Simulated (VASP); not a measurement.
## Energy of SnP along an even scaling of the cell

System: SnP (I4mm, 2 atoms in the cell).
Method: Kohn-Sham DFT of a periodic cell, PBE, VASP PAW PBE potentials, recommended, no spin polarisation (VASP 6.6.1).

The 7 runs differ only in the geometry, by an even scaling of the cell at fixed fractional positions. The structure derives from a Materials Project entry.

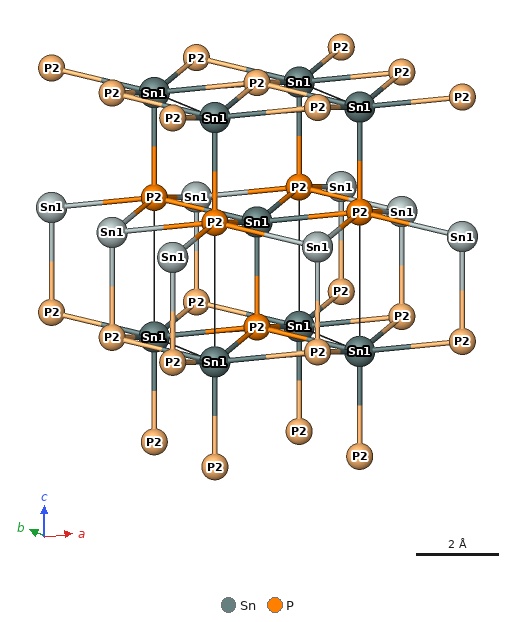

Figure 1. The structure of run 4 (ball-and-stick view of the cell 2 times as large as that of the calculation, set on its symmetry axes, seen slightly off an axis; neighbours outside the cell are drawn fainter; atoms are numbered from 1 in the order of the input).

## INCAR of run 4
```
  ALGO = Normal
  EDIFF = 1E-7
  ENCUT = 520
  GGA = PE
  ISIF = 2
  ISMEAR = -1
  LASPH = T
  LCHARG = T
  LELF = T
  LREAL = F
  LVHAR = T
  LWAVE = F
  NBANDS = 16
  NELM = 100
  PREC = Accurate
  SIGMA = 0.05
```

## KPOINTS of run 4
```
k-points
0
Gamma
  10 10 10
```

## POSCAR of run 4
```
SnP
1.0
   -1.9203422812      1.9203422812      3.0350411077
    1.9203422812     -1.9203422812      3.0350411077
    1.9203422812      1.9203422812     -3.0350411077
Sn P
1 1
Direct
    0.0006089000      0.0006089000      0.0000000000
    0.5713921000      0.5713921000      0.0000000000
```

Command:
```bash
cat potpaw_PBE.64/Sn_d/POTCAR potpaw_PBE.64/P/POTCAR > POTCAR
mpirun -np 1 vasp_std > vasp.out
```

Run 3 has the same physical settings and fractional positions; its lattice vectors (Å) are:
```
  -1.907454    1.907454    3.014671
   1.907454   -1.907454    3.014671
   1.907454    1.907454   -3.014671
```

## Results, with one run withheld

| run | volume per atom (Å³) | free energy per atom, from the lowest run given (meV) | pressure (GPa) |
| --- | --- | --- | --- |
| 1 | 21.042 | 35.67 | 6.82 |
| 2 | 21.489 | 19.32 | 4.80 |
| 3 | 21.937 | ? | ? |
| 4 | 22.385 | 2.03 | 1.40 |
| 5 | 22.832 | 0.00 | −0.03 |
| 6 | 23.280 | 1.74 | −1.31 |
| 7 | 23.728 | 6.85 | −2.44 |

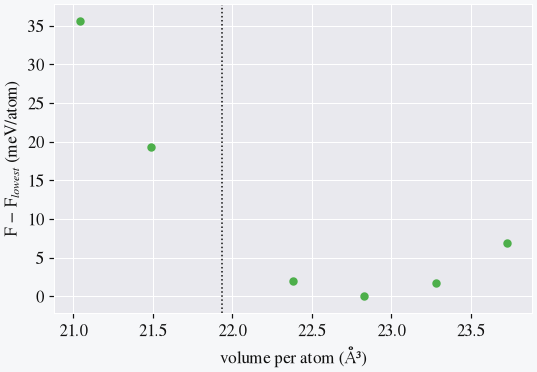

Figure 2. Free energy per atom of the runs given; the dotted line marks run 3.

Fit the runs given and predict run 3.

A cubic polynomial in V^(−2/3) (the Birch–Murnaghan form), fitted to the 6 runs given, misses them by under 0.01 meV per atom. With x = V^(−2/3) − 0.12575 Å⁻², it reads F = 1.6773 + 2199.9 x + 7.2543e+05 x² + 2.6512e+06 x³ (meV per atom). At run 3 it gives 8.29 meV per atom, and the run itself gives 8.30. The slope of the fit gives a pressure −dF/dV of 3.06 GPa there, and the run prints 3.00 GPa. The two needn't agree exactly: the fit is approximate, and the printed stress carries an error of its own. The fit has its minimum at 22.841 Å³ per atom, where V d²F/dV² gives 68.6 GPa. Cell shape and fractional positions are held, so this is the stiffness under even scaling; the relaxed bulk modulus wasn't computed.

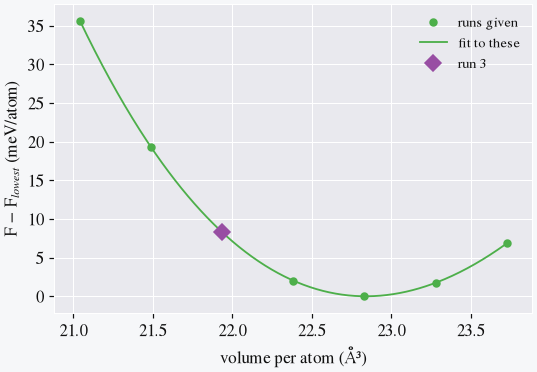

Figure 3. The fit and the withheld run.

## OSZICAR and lines of OUTCAR (run 3)
```
N       E                     dE             d eps       ncg     rms          rms(c)
DAV:   1     0.114760562688E+03    0.11476E+03   -0.91495E+03  3304   0.150E+03
DAV:   2    -0.386330876344E+00   -0.11515E+03   -0.11182E+03  3560   0.360E+02
DAV:   3    -0.923809950222E+01   -0.88518E+01   -0.88120E+01  4264   0.837E+01
DAV:   4    -0.944161691982E+01   -0.20352E+00   -0.20348E+00  3952   0.136E+01
DAV:   5    -0.944909977909E+01   -0.74829E-02   -0.74827E-02  4912   0.242E+00    0.411E+00
DAV:   6    -0.925607410472E+01    0.19303E+00   -0.37285E-01  4928   0.546E+00    0.256E+00
DAV:   7    -0.924527236984E+01    0.10802E-01   -0.81040E-02  4352   0.174E+00    0.106E+00
DAV:   8    -0.924491513464E+01    0.35724E-03   -0.76766E-03  4232   0.864E-01    0.118E-01
DAV:   9    -0.924497721016E+01   -0.62076E-04   -0.57818E-04  4416   0.265E-01    0.787E-02
DAV:  10    -0.924499304700E+01   -0.15837E-04   -0.74507E-05  4216   0.670E-02    0.295E-02
DAV:  11    -0.924500423902E+01   -0.11192E-04   -0.18340E-05  4352   0.342E-02    0.117E-02
DAV:  12    -0.924500450671E+01   -0.26769E-06   -0.14071E-06  4296   0.104E-02    0.534E-03
DAV:  13    -0.924500446432E+01    0.42396E-07   -0.20913E-07  4056   0.262E-03
   1 F= -.92450045E+01 E0= -.92432977E+01  d E =-.341349E-02
[... from OUTCAR:]
  free energy    TOTEN  =        -9.24500446 eV
  energy without entropy =       -9.24159097  energy(sigma->0) =       -9.24329772
 E-fermi :   7.9714     XC(G=0): -10.3519     alpha+bet :-13.2704
  free  energy   TOTEN  =        -9.2450044643 eV
  energy  without entropy=       -9.2415909749  energy(sigma->0) =       -9.24329772
```

Wall-clock times with 2 atoms in the input: PBE single point, 43 s; PBE equation of state (6 runs), 47 to 70 s each. They ran on one MPI rank of Intel Xeon Platinum 8559C (Emerald Rapids). Each time covers all that its run computed. The hosts were shared with other jobs.
